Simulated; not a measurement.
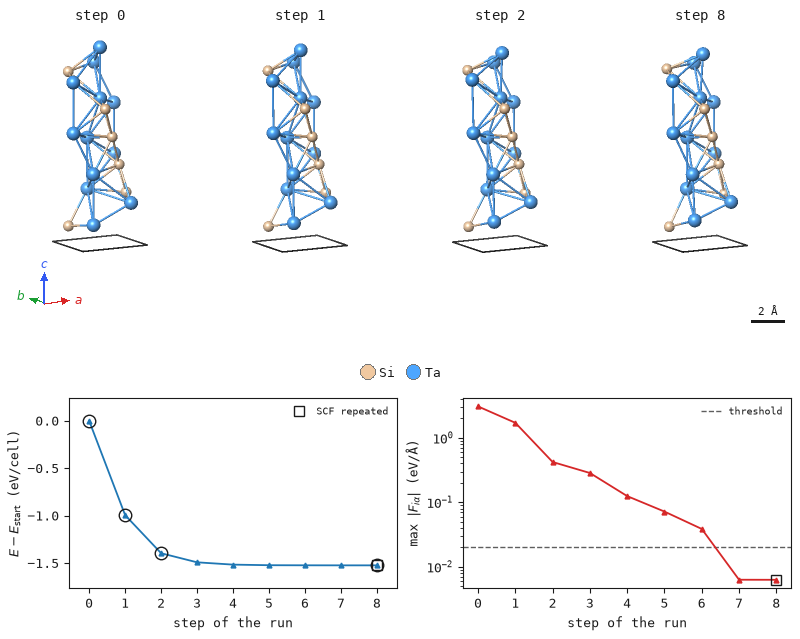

Frames of a relaxation of a slab of composition Ta₂Si (cut from the I4/mcm phase), marked on the history of the run. Style: ball-and-stick. Shown: the cell of the calculation, outlined in the plane, without the vacuum (origin shifted), slightly off an axis.

The slab is the (1 0 1) face of Ta2Si.

Method: DFT PBEsol, scalar-relativistic, plane waves, PAW. Settings: plane-wave cutoff 420 eV; k-point mesh 7 × 7 × 1; occupations gaussian; smearing width 0.1 eV; no spin polarisation; dipole correction; atoms relaxed in a fixed cell; force threshold 0.02 eV/Å; at most 60 steps.

Describe the path.

Answer. The energy falls by 1.523 eV per cell of the calculation in 7 accepted moves (8 points after the start). Largest force component: 3.1 eV/Å at the start, 0.0063 eV/Å at the end. 1 step only repeated the SCF at the same geometry. The atom that moves furthest relative to the structure's centre is a Ta atom (0.48 Å at 24° to the normal (−c side)). By element the largest moves are Ta 0.48 Å, Si 0.19 Å. The cell stays as it was. Some distances before and after: Ta–Ta 3.218 → 2.782 Å, Ta–Ta 3.218 → 2.896 Å, Ta–Ta 2.937 → 2.744 Å, Ta–Ta 3.249 → 3.056 Å. Bond angles that change, for instance: Ta–Ta–Si 96.6° → 113.4°, Ta–Ta–Ta 101.8° → 118.1°, Ta–Ta–Ta 120.9° → 136.7°. Cost: 14 min on 4 threads of Arm Neoverse V1 (shared host), peak memory 2.4 GiB. From step 0 to 1: a Ta atom moves most (0.19 Å), energy −0.994 eV per cell of the calculation. From step 1 to 2: a Ta atom moves most (0.19 Å), energy −0.401 eV per cell of the calculation. From step 2 to 8: a Ta atom moves most (0.14 Å), energy −0.128 eV per cell of the calculation.
